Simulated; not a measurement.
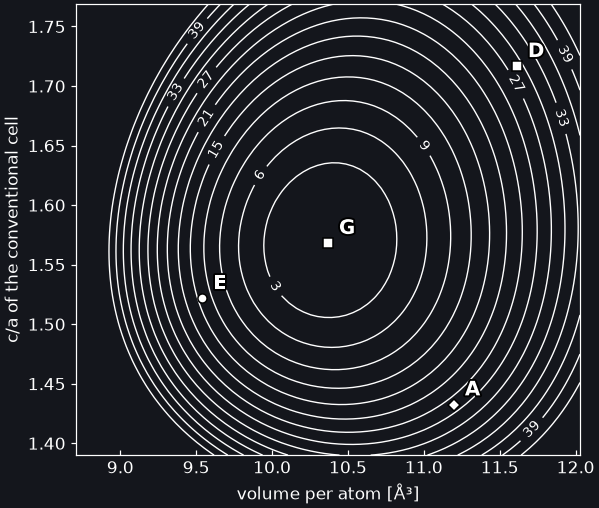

LiF (P6_3mc, No. 186; 4 atoms in the cell). The energy is mapped over volume and the cell's shape. The first coordinate is: volume per atom; the second: c/a of the conventional cell. Nothing is relaxed (fractional coordinates fixed). Grid: 9 × 9 points. Points are written as (first, second). Energies: meV/atom, counted from the lowest grid point. The calculation used DFT PBE, scalar-relativistic, plane waves, PAW. Settings: cutoff 520 eV, k-mesh 9×9×6 in the order of the run's cell vectors, gaussian smearing 0.05 eV, no spin polarisation.

In the figure: contour lines labelled in meV/atom (none above 42), lettered points. Between grid points the surface is interpolated.

**Rank the lettered points by energy, lowest first.**

G (0 meV/atom), E (14 meV/atom), A (23 meV/atom), D (29 meV/atom).

**What kind of point is each of A, D, E, G: minimum, saddle, maximum or slope?**

A: on a slope; D: on a slope; E: on a slope; G: minimum. (In these two coordinates alone; a stationary point may lie a little off the grid point.)

Time and hardware: the run behind this (4 atoms in its input) took 4.3 min of wall time on one thread of Intel Xeon Platinum 8488C (Sapphire Rapids). Launch command: `dft run input.yaml --threads 1 --pin off --max-ram 2048MiB --backend cpu --events-out ev --progress --plain --runs-dir out`. The host was shared with other jobs. The program was a development build.
